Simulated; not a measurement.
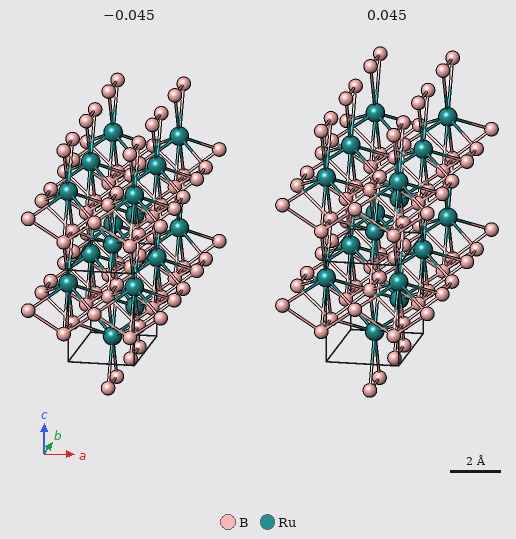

A crystal of B2Ru (set up in Pmmn), under equal strain along all axes (cell held, atoms relaxed), with energies (extrapolated to zero smearing) counted from the relaxed crystal, which is the row at zero. The picture shows the first and the last member. Style: ball-and-stick. Shown: the cell of the calculation, repeated 1 × 2 × 2 with one cell outlined, slightly off an axis.

Computed with an electronic-structure code: DFT PBEsol, scalar-relativistic, plane waves, PAW. (plane-wave cutoff 420 eV; k-point mesh 12 × 8 × 10; occupations gaussian; smearing width 0.1 eV; no spin polarisation; atoms relaxed in a fixed cell; force threshold 0.008 eV/Å)

```tsv
strain	energy (meV/atom)	a (Å)	b (Å)	c (Å)
−0.045	178.76	2.724	4.415	3.842
−0.03	75.58	2.767	4.484	3.902
−0.015	?	?	?	?
0.0	0.00	2.852	4.623	4.023
0.015	16.31	2.895	4.692	4.083
0.03	62.07	2.938	4.762	4.144
0.045	132.82	2.981	4.831	4.204
```

> Estimate the missing row from the others, and compare with the calculation.

A parabola through three neighbouring rows (−0.045, −0.03, 0.0) gives, with Lagrange weights, (−0.3333)(178.76) + (1.0000)(75.58) + (0.3333)(0.00) = 16.00 meV/atom. The calculation gives 17.97 meV/atom (a = 2.809 Å, b = 4.554 Å, c = 3.963 Å). The estimate is 1.97 meV/atom too low. From the first member to the last: Ru–Ru 2.816 → 3.150 Å, B–Ru 2.135 → 2.403 Å, Ru–Ru 2.724 → 2.981 Å.

The whole series:

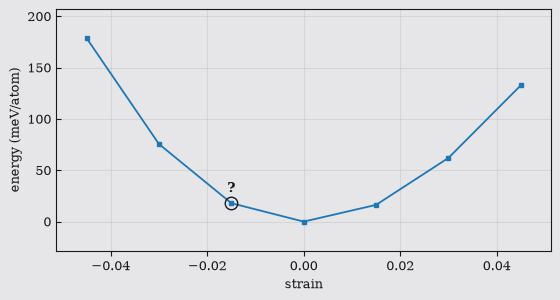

Whether another phase lies lower wasn't checked.

Wall time of the runs with 6 atoms in the input, where recorded: PBEsol single point, 8.7 s on one thread of Intel Xeon Platinum 8488C (Sapphire Rapids); PBEsol relaxation (6 runs), 56 to 89 s each on one thread of Arm Neoverse V1. Launch command: `dft run input.yaml --threads 1 --pin off --max-ram 2560MiB --backend cpu --events-out ev --progress --plain --runs-dir out`. Each time covers all that its run computed. The hosts were shared, so the times are rough. The program was a development build.
